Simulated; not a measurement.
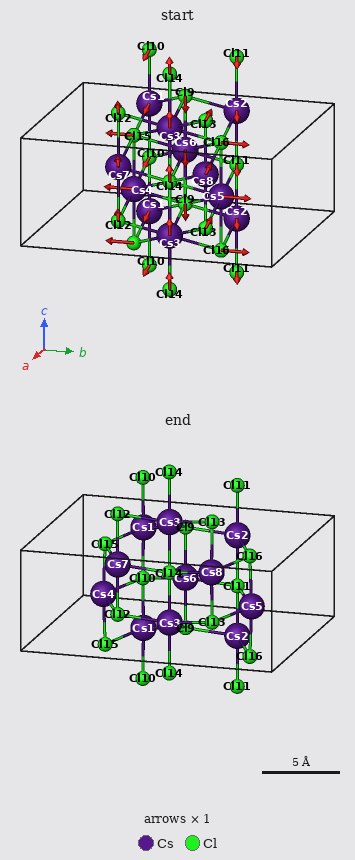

The structure of a wire of composition CsCl before (top) and after (bottom) a relaxation, at one scale. The red arrows give the displacements (the part carried along by the change of the cell is left out), at their true length.

Style: ball-and-stick. Shown: the cell of the calculation, with the vacuum cut short, slightly off an axis.

Case: wire along [1 1 1], 16 atoms a period.

These are results of DFT PBE, scalar-relativistic, plane waves, PAW, not measurements. Settings: plane-wave cutoff 420 eV; k-point mesh 1 × 1 × 5; occupations gaussian; smearing width 0.05 eV; no spin polarisation; cell relaxed at fixed a, b, alpha, beta, gamma; force threshold 0.02 eV/Å; at most 45 steps.

Question: What changed between the two?

Answer: The largest moves relative to the layer's centre, 2.07 Å, are those of Cs4 and Cs5. By element the largest moves are Cs 2.07 Å, Cl 1.95 Å. Along the periodic axis the drawn cell goes c 7.284 → 6.800 Å (−6.6 %). Near-neighbour distances that change, for instance: Cs4–Cl14 3.642 → 5.854 Å, Cs3–Cl15 3.642 → 5.736 Å, Cs1–Cl15 3.642 → 3.369 Å, Cs1–Cl10 3.642 → 3.395 Å. Bonds break: Cs3–Cl15 (3.64 → 5.74 Å), Cs3–Cl16 (3.64 → 5.74 Å), Cs4–Cl14 (3.64 → 5.85 Å), Cs4–Cl9 (3.64 → 5.85 Å). Bond angles that change, for instance: Cl11–Cs5–Cl13 180.0° → 114.1°, Cs2–Cl16–Cs8 180.0° → 118.2°, Cs3–Cl14–Cs6 109.5° → 69.0°. After 15 accepted moves (16 points after the start) the energy has fallen by 1.188 eV per cell of the calculation. The largest force component goes from 0.26 to 0.0076 eV/Å. The SCF was repeated once at an unchanged geometry on a basis and grid sized afresh for the cell, which shifted the energy by 0.2 meV per cell of the calculation at most. The run took 3.4 min on 4 threads of Arm Neoverse V1, on a shared host, peak memory 2.7 GiB.
